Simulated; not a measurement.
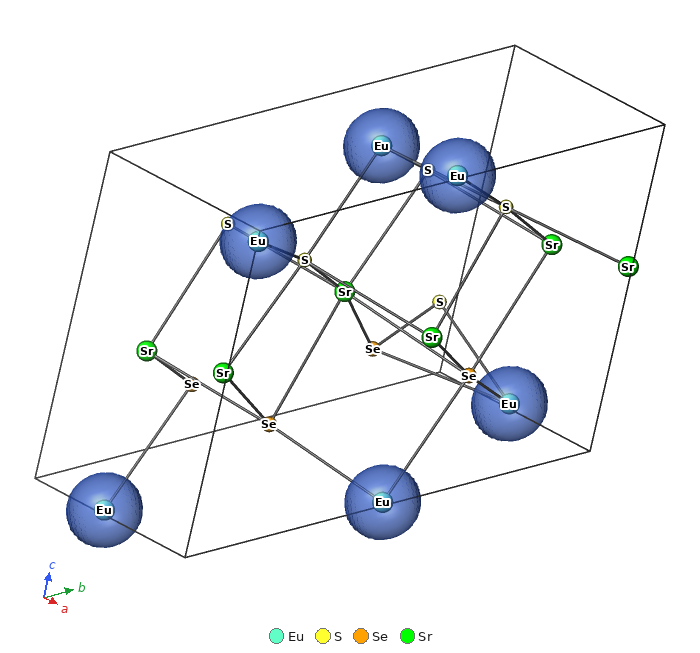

*Sr4Eu4Se4S5 (cell with a defect). Isosurface of the magnetisation density (up minus down) at +0.6 e/Å³ (blue), seen slightly off an axis. Sticks mark near contacts.*

The SCF solution may not be the lowest one; Hubbard U of 6 eV on Eu f only; spin-polarised.

Computed with an electronic-structure code, DFT PBE+U, scalar-relativistic, plane waves, PAW.

```yaml
crystal:
  lattice:
    - [4.34085, 7.51857, 0.00000]
    - [8.68169, 0.00000, 0.00000]
    - [4.34085, 2.50619, -7.09476]
  atoms:
    - { symbol: Eu, position: [0.98208, 0.00982, 0.96031] }
    - { symbol: Eu, position: [0.98429, 0.49295, 0.00515] }
    - { symbol: Eu, position: [0.46002, 0.99829, 0.01514] }
    - { symbol: Eu, position: [0.50222, 0.48819, 0.98143] }
    - { symbol: S, position: [0.73185, 0.75052, 0.76418] }
    - { symbol: S, position: [0.72651, 0.25554, 0.76145] }
    - { symbol: S, position: [0.24218, 0.74071, 0.76058] }
    - { symbol: S, position: [0.23237, 0.25118, 0.75334] }
    - { symbol: Se, position: [0.23206, 0.25274, 0.26212] }
    - { symbol: Se, position: [0.31809, 0.66835, 0.25605] }
    - { symbol: Se, position: [0.72255, 0.26394, 0.25458] }
    - { symbol: Se, position: [0.73444, 0.75360, 0.24773] }
    - { symbol: Sr, position: [0.49564, 0.48229, 0.53499] }
    - { symbol: Sr, position: [0.49080, 0.00013, 0.50906] }
    - { symbol: Sr, position: [0.98657, 0.52210, 0.50077] }
    - { symbol: Sr, position: [0.97065, 0.00242, 0.55766] }
    - { symbol: S, position: [0.06431, 0.92800, 0.25347] }
```

> Which atoms carry the moments, and with what signs?

The spin density sits on Eu: +6.8 μB (×4) in one cell of 17 atoms: parallel moments (a ferromagnetic arrangement) in this solution. The cell of the calculation (17 atoms) carries 28.0 μB of net spin moment.

The PBE+U relaxation behind this (17 atoms in its input) needed 7.7 min on 8 threads of Arm Neoverse V2, with a peak memory of 4.2 GiB. The command was `dft run input.yaml --threads 8 --pin off --max-ram 14336MiB --backend cpu --events-out ev --progress --plain --runs-dir out`. The host was shared, so the time is rough. The program was a development build.
